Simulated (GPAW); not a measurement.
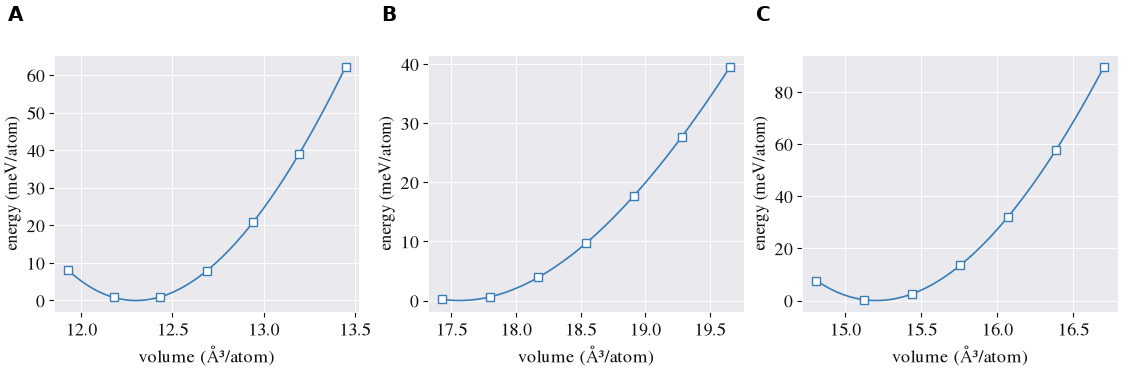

Each panel shows the energy against volume for one of these solids: Ga, C2/c (No. 15); KTaO₃, Pm-3m (No. 221); TaP, I4_1md (No. 109).

How it was computed, with GPAW 26.7.0: PAW DFT in plane waves, on a grid or in atomic orbitals, no spin polarisation; energies at scaled volumes of the given cell, shape and fractions fixed, counted from the fit's minimum, third-order Birch-Murnaghan fit. Level: LDA.

### Match the panels to the solids.

A is KTaO₃ (energy from 0.81 meV/atom to 62.11 meV/atom, V0 12.3 Å³/atom, B0 218 GPa); B is Ga (energy from 0.19 meV/atom to 39.48 meV/atom, V0 17.56 Å³/atom, B0 62.8 GPa); C is TaP (energy from 0.29 meV/atom to 89.55 meV/atom, V0 15.2 Å³/atom, B0 230 GPa).

For Ga, limits of the calculation: the atomic fractions, and in a volume scan the shape, are frozen while scaling, which makes layered, chain and framework solids too stiff.

For TaP, limits of the calculation: the atomic fractions, and in a volume scan the shape, are frozen while scaling, which makes layered, chain and framework solids too stiff.

Timing: 3 timed runs behind this (LDA equation of state; inputs of 2 to 5 atoms) needed 4 to 9.6 min of wall time each, on 1 to 4 threads or MPI ranks of various Arm Neoverse and Intel Xeon processors. The hosts were shared with other jobs, which can slow a run.
